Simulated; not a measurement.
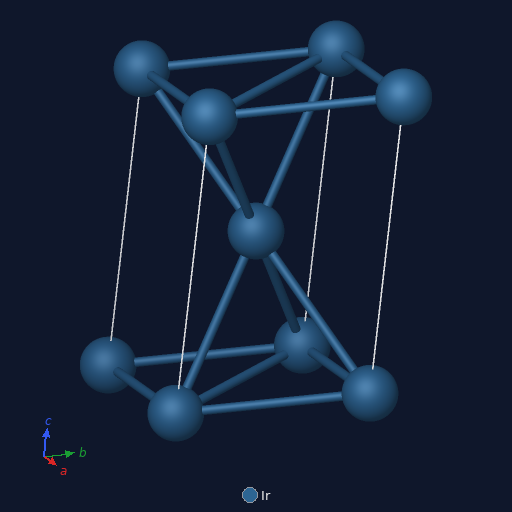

System: Ir, space group Fm-3m (No. 225). The picture shows the cell.

Structure:
```xyz
2
Lattice="0.0000 -1.9197 -1.9197 -1.9197 0.0000 -1.9197 1.9197 1.9197 -3.8394" Properties=species:S:1:pos:R:3 pbc="T T T"
Ir    0.0000    0.0000   -3.8394
Ir    0.0000    0.0000    0.0000
```

Displacement pattern for amplitude 1 (x, y, z for each atom, in the order of the cell):
```
atom      x      y      z
 Ir1  -0.41  -0.41  -0.82
 Ir2   0.41   0.41   0.82
```

How it was computed, with an electronic-structure code: a normal mode of the cell frozen into a crystal at growing amplitude, by plane-wave density functional theory with PAW datasets, free energies less that of the undisturbed cell, pressure positive in compression; scalar-relativistic. Level: PBE, no spin polarisation.

```
       setting                   value
   wave cutoff                  420 eV
        k mesh                24×24×20
   occupations                Gaussian
smearing width                 0.15 eV
       k shift  (0, 0, 0) (mesh steps)
         start                as given
```

The points at mode amplitude −0.225, −0.075, 0.15 and 0.3 follow from computed ones by symmetry.

Describe the result: the energy change, force along the mode and pressure against mode amplitude. The mode amplitude takes the values −0.3000, −0.2250, −0.1500, −0.0750, 0.0000, 0.0375, 0.0750, 0.1125, 0.1500, 0.1875, 0.2250, 0.2625, 0.3000 Å.

The energy rises on both sides of the starting structure, which is therefore the lowest of these points. The energy change is 681.1 meV/cell at mode amplitude −0.3000 Å and 681.1 meV/cell at 0.3000 Å; the lowest computed point is at mode amplitude 0.0000 Å (0.0 meV/cell). The force along the mode falls from 3.48 eV/Å at mode amplitude −0.3000 Å to −3.48 eV/Å at 0.3000 Å, and changes sign near 0.000 Å. The pressure goes from 21.7 GPa at mode amplitude −0.3000 Å to 21.7 GPa at 0.3000 Å, not monotonically, with a low of 9.1 GPa at 0.0000 Å.

```json
{"mode amplitude, largest move (Å)": "-0.3000", "energy change (meV/cell)": "681.1", "force along the mode (eV/Å)": "3.48", "pressure (GPa)": "21.7"}
{"mode amplitude, largest move (Å)": "-0.2250", "energy change (meV/cell)": "433.1", "force along the mode (eV/Å)": "3.20", "pressure (GPa)": "17.0"}
{"mode amplitude, largest move (Å)": "-0.1500", "energy change (meV/cell)": "208.4", "force along the mode (eV/Å)": "2.65", "pressure (GPa)": "12.8"}
{"mode amplitude, largest move (Å)": "-0.0750", "energy change (meV/cell)": "53.4", "force along the mode (eV/Å)": "1.42", "pressure (GPa)": "10.0"}
{"mode amplitude, largest move (Å)": "0.0000", "energy change (meV/cell)": "0.0", "force along the mode (eV/Å)": "0.00", "pressure (GPa)": "9.1"}
{"mode amplitude, largest move (Å)": "0.0375", "energy change (meV/cell)": "13.4", "force along the mode (eV/Å)": "-0.71", "pressure (GPa)": "9.3"}
{"mode amplitude, largest move (Å)": "0.0750", "energy change (meV/cell)": "53.4", "force along the mode (eV/Å)": "-1.42", "pressure (GPa)": "10.0"}
{"mode amplitude, largest move (Å)": "0.1125", "energy change (meV/cell)": "119.1", "force along the mode (eV/Å)": "-2.08", "pressure (GPa)": "11.2"}
{"mode amplitude, largest move (Å)": "0.1500", "energy change (meV/cell)": "208.4", "force along the mode (eV/Å)": "-2.65", "pressure (GPa)": "12.8"}
{"mode amplitude, largest move (Å)": "0.1875", "energy change (meV/cell)": "315.7", "force along the mode (eV/Å)": "-3.03", "pressure (GPa)": "14.8"}
{"mode amplitude, largest move (Å)": "0.2250", "energy change (meV/cell)": "433.1", "force along the mode (eV/Å)": "-3.20", "pressure (GPa)": "17.0"}
{"mode amplitude, largest move (Å)": "0.2625", "energy change (meV/cell)": "554.6", "force along the mode (eV/Å)": "-3.29", "pressure (GPa)": "19.3"}
{"mode amplitude, largest move (Å)": "0.3000", "energy change (meV/cell)": "681.1", "force along the mode (eV/Å)": "-3.48", "pressure (GPa)": "21.7"}
```

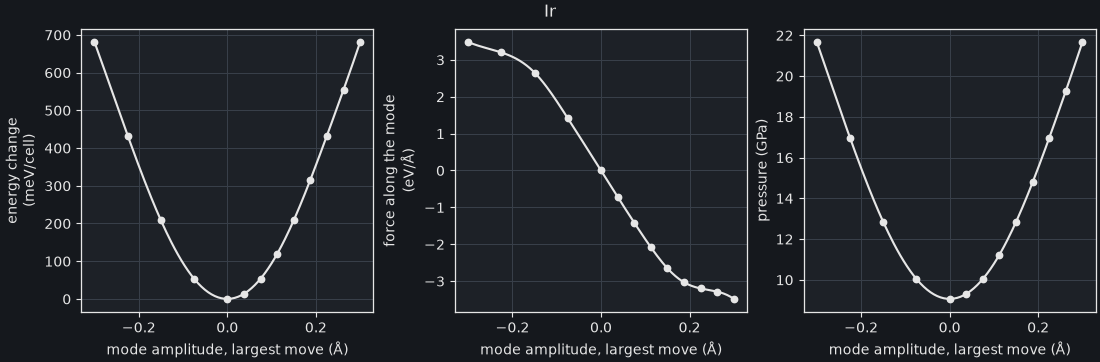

Caveats: reference crystal is not relaxed.

Timing: 9 of the runs behind this (PBE single point; inputs of 2 atoms) took 32 to 54 s of wall time each (median 36 s), on 2 threads of Intel Xeon at 2.7 GHz. Launch command: `dft run input.yaml --threads 2 --pin off --max-ram 5120MiB --backend cpu --events-out ev --progress --plain --runs-dir out`. The hosts were shared with other jobs. The program was a development build.
